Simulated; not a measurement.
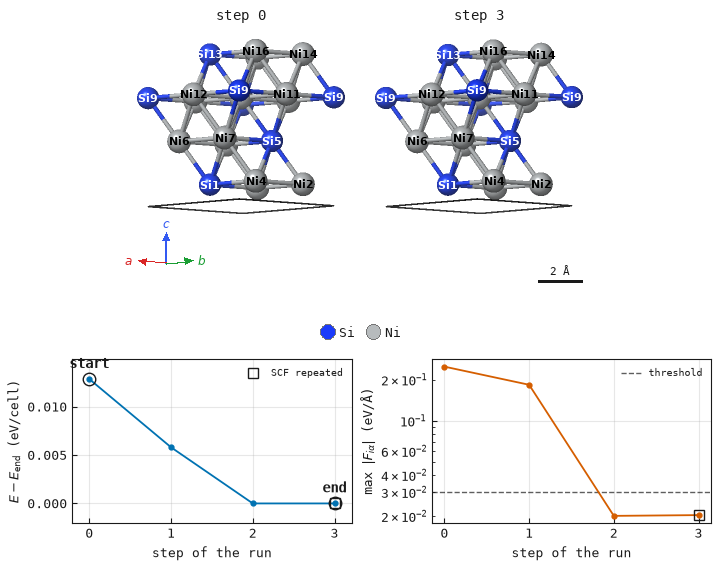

First and last geometry of a constrained relaxation of a slab of composition SiNi3 (cut from the Pm-3m phase), with the history of the run. A ball-and-stick model of the cell of the calculation, outlined in the plane, without the vacuum, seen from a free direction.

Case: clean slab, lower half held. The slab is the (1 1 1) face of SiNi3. 8 atoms are held fixed.

All numbers below come from DFT PBEsol, scalar-relativistic, plane waves, PAW. Settings: plane-wave cutoff 420 eV; k-point mesh 6 × 6 × 1; occupations gaussian; smearing width 0.1 eV; no spin polarisation; dipole correction; atoms relaxed in a fixed cell; force threshold 0.03 eV/Å; at most 70 steps.

Read the history and describe the run.

It converged. The energy falls by 12.9 meV per cell of the calculation in 2 accepted moves (3 points after the start). The largest force component left free by the constraints goes from 0.25 to 0.02 eV/Å. 1 step only repeated the SCF at the same geometry. The largest moves, 0.030 Å, are those of Ni atoms. Largest moves by element: Ni 0.030 Å, Si 0.024 Å. The lattice vectors keep their values. Some distances before and after: Ni–Si 2.447 → 2.410 Å, Ni–Ni 2.447 → 2.422 Å, Ni–Ni 2.447 → 2.472 Å, Ni–Si 2.447 → 2.455 Å. Cost: 87 s on 4 threads of Arm Neoverse V1, with other jobs on the host, peak memory 1.6 GiB.
